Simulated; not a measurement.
Ti$_{3}$Pb$_{3}$HCO$_{9}$: single-point calculation (part 1 of 3)

System: Ti$_{3}$Pb$_{3}$HCO$_{9}$ (slab, 17 atoms in the cell).
Method: DFT, PBEsol, plane waves, PAW, spin-polarised.

The structure derives from an entry of the Crystallography Open Database. Figures and captions count atoms from 1; the log counts them from 0 in places.

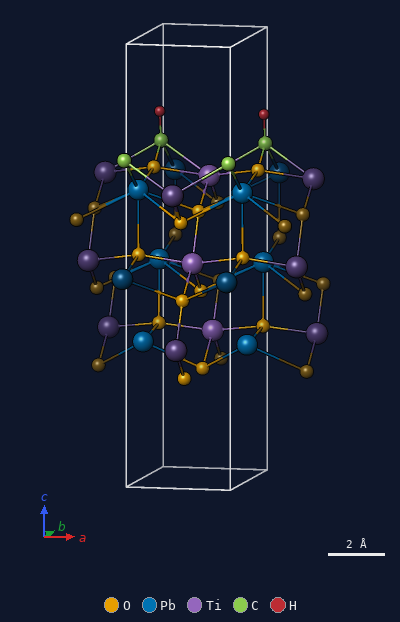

Fig. 1: The input geometry (ball-and-stick view of the cell of the calculation, with the vacuum cut short, seen slightly off an axis; neighbours outside the cell are drawn fainter). An atom can appear more than once, as a periodic image.

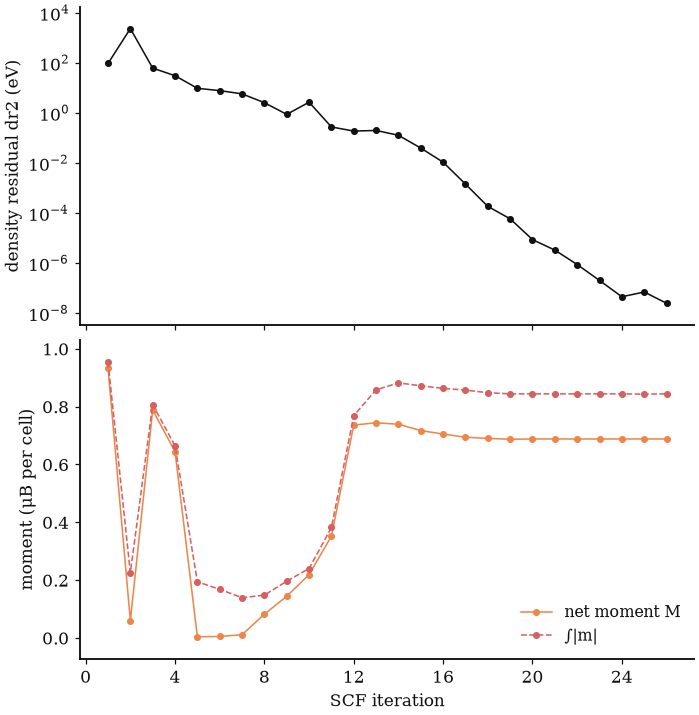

Fig. 2: Convergence of the self-consistent field: density residual dr2 and magnetic moment against the SCF iteration. The residual falls unevenly and jumps up by a factor of two or more 2 times on the way down. The net moment goes from 0.9 to 0.7 μB per cell, with excursions between 0.0 and 0.9 on the way.

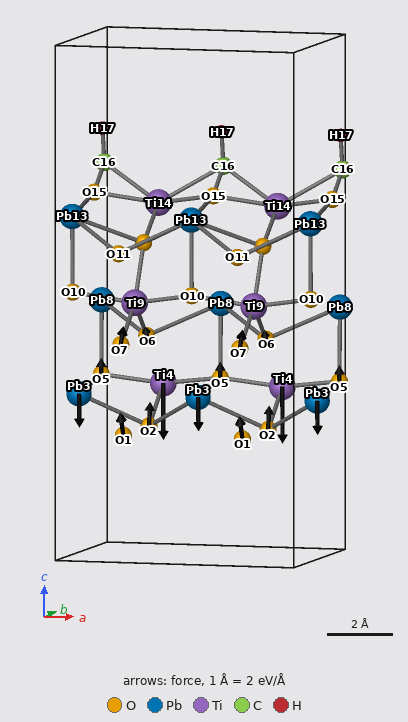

Fig. 3: Forces on the atoms as black arrows (ball-and-stick view of the 2 × 1 repeat of the cell, with the vacuum cut short, seen slightly off an axis; atoms are numbered from 1 in the order of the input); the smallest are left out. The largest act on Ti4 (3.58 eV/Å); Pb3 (2.15 eV/Å); O1 (1.64 eV/Å); O2 (1.51 eV/Å), among others. The geometry is not a stationary point of this energy.

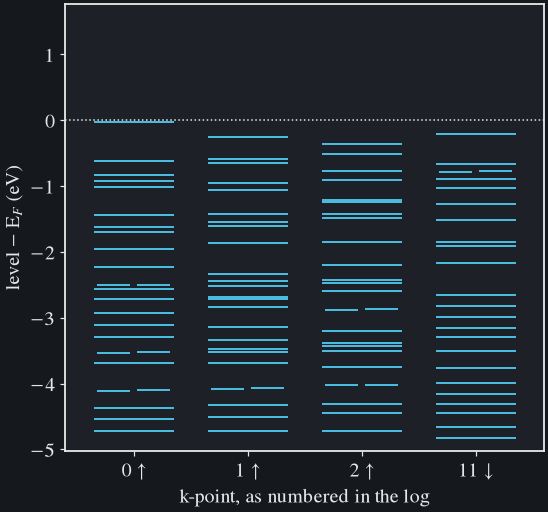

Fig. 4: Kohn–Sham levels near the Fermi level (dotted) at the few k-points that the log prints; levels within 0.02 eV of each other stand side by side. The system is metallic on the full mesh.

The input that produced these results follows, with the program's output.

Input
```yaml
crystal:
  lattice:
    - [3.8625775756, 0.0, 0.0]
    - [0.0, 5.7417836942, 0.0]
    - [0.0, 0.0, 27.2518845266]
  atoms:
    - { symbol: O, position: [0.5, 0.1620768473, 0.3119050351] }
    - { symbol: O, position: [0.5, 0.6607253439, 0.3121639298] }
    - { symbol: Pb, position: [0.0, 0.4567444338, 0.3512386228] }
    - { symbol: Ti, position: [0.5, 0.9349416552, 0.3554151748] }
    - { symbol: O, position: [0.0, 0.8869973247, 0.3645994166] }
    - { symbol: O, position: [0.5, 0.614620809, 0.4167760087] }
    - { symbol: O, position: [0.5, 0.1132693055, 0.4170349035] }
    - { symbol: Pb, position: [0.0, 0.8967885964, 0.4497618293] }
    - { symbol: Ti, position: [0.5, 0.3832561604, 0.4594038052] }
    - { symbol: O, position: [0.0, 0.3337655847, 0.4706122425] }
    - { symbol: O, position: [0.5, 0.0664772186, 0.5224325256] }
    - { symbol: O, position: [0.5, 0.5561217071, 0.524719197] }
    - { symbol: Pb, position: [0.0, 0.3246249503, 0.5576897536] }
    - { symbol: Ti, position: [0.5, 0.8416141518, 0.5647492237] }
    - { symbol: O, position: [0.0, 0.7485816423, 0.5765560131] }
    - { symbol: C, position: [0.0, 0.9461059091, 0.6068352833], spin: 1.0 }
    - { symbol: H, position: [0.0, 0.9089687208, 0.6467925697] }
basis:
  ecutwfc: 420
kpoints:
  mp_grid: { grid: [7, 5, 1] }
hamiltonian:
  xc: pbesol
scf:
  occupations: { method: gaussian, width: 0.05 }
  n_extra_bands: 2
output:
  forces: true
  eigenvalues: true
magnetization:
  spin_polarized: true
efield:
  axis: 3
  dipole_correction: true
  ramp_width: 0.04
```

Command:
```bash
dft run input.yaml --threads 2 --pin off --max-ram 5120MiB --backend cpu --events-out ev --progress --plain --runs-dir out
```

Log
```
Warning: the band count 71 (scf.n_extra_bands) hosts the net moment |M| = 1.0000 μB (N_el = 137) but caps the reachable moment at 2·n_bands − N_el = 5.0000 μB, below the 86 bands that the automatic rule leaves for it — a moment growing past the seed, or the majority channel's smearing tail, pins there with fewer empty majority states than that count leaves; raise or omit scf.n_extra_bands unless the cap is intended
scf.n_extra_bands = 2 over 69 filled bands (N_el = 137.0): the run solves 71 bands
Engine: dft, aarch64-unknown-linux-gnu
Pseudopotentials: kind: paw
Pseudopotential: O, paw, valence charge 6, recommended cutoff 420 eV (normal), O.paw
Pseudopotential: Pb, paw, valence charge 14, recommended cutoff 420 eV (normal), Pb.paw
Pseudopotential: Ti, paw, valence charge 12, recommended cutoff 420 eV (normal), Ti.paw
Pseudopotential: C, paw, valence charge 4, recommended cutoff 420 eV (normal), C.paw
Pseudopotential: H, paw, valence charge 1, recommended cutoff 420 eV (normal), H.paw
Functional definition: PBEsol
  exchange = pbesol_x
  correlation = pbesol_c
Crystal: 17 atoms, lattice volume = 604.395 Å³
Basis set: ecut = 420 eV, 11893 PW (Γ), exchange–correlation on 54×80×384 points (8 copies of the dense FFT grid, shifted against one another)
Bands: 71, of which v1, the nominal top of the filled ones, is band 69 counted from 1 (68 counted from 0)
Symmetry: 2 space group operations
k-points: 12 of 35 (time reversal used)
Non-local potential: O, projectors of the file, l = 0: 2, l = 1: 2, l = 2: 1
Non-local potential: Pb, projectors of the file, l = 0: 2, l = 1: 2, l = 2: 2, l = 3: 2
Non-local potential: Ti, projectors of the file, l = 0: 3, l = 1: 2, l = 2: 3, l = 3: 1
Non-local potential: C, projectors of the file, l = 0: 2, l = 1: 2, l = 2: 1
Non-local potential: H, projectors of the file, l = 0: 2, l = 1: 1
PAW form: soft (Blöchl's): semilocal exchange-correlation on the pseudo side does not see the compensation charge
PAW frozen core: O, regenerated for the run's functional, and the local potential with it (the file was generated under x = pbe(κ = 0.804, μ = 0.2195149727645171), c = pbe(β = 0.06672455060314922))
PAW frozen core: Pb, regenerated for the run's functional, and the local potential with it (the file was generated under x = pbe(κ = 0.804, μ = 0.2195149727645171), c = pbe(β = 0.06672455060314922))
PAW frozen core: Ti, regenerated for the run's functional, and the local potential with it (the file was generated under x = pbe(κ = 0.804, μ = 0.2195149727645171), c = pbe(β = 0.06672455060314922))
PAW frozen core: C, regenerated for the run's functional, and the local potential with it (the file was generated under x = pbe(κ = 0.804, μ = 0.2195149727645171), c = pbe(β = 0.06672455060314922))
PAW one-centre angular grid: O, 110 points (default); XC on 64 Gauss nodes
PAW one-centre angular grid: Pb, 590 points (default); XC on 64 Gauss nodes
PAW one-centre angular grid: Ti, 590 points (default); XC on 64 Gauss nodes
PAW one-centre angular grid: C, 110 points (default); XC on 64 Gauss nodes
PAW one-centre angular grid: H, 110 points (default); XC on 64 Gauss nodes
Initial density: superposition of atomic densities (neutral atoms: chi_scale 0, normalization atom)
Starting moments: Σ|m| = 1 μB on 1 of 17 sites
Initial wavefunctions: pseudopotential atomic-orbital guess
Functional: x = pbesol(κ = 0.804, μ = 0.12345679012345678), c = pbesol(β = 0.046)
```

Timing: the run behind this (17 atoms in its input) took 3 min of wall time on 2 threads of Arm Neoverse V1, with a peak memory of 1.4 GiB. The machine was shared with other jobs. The program was a development build.
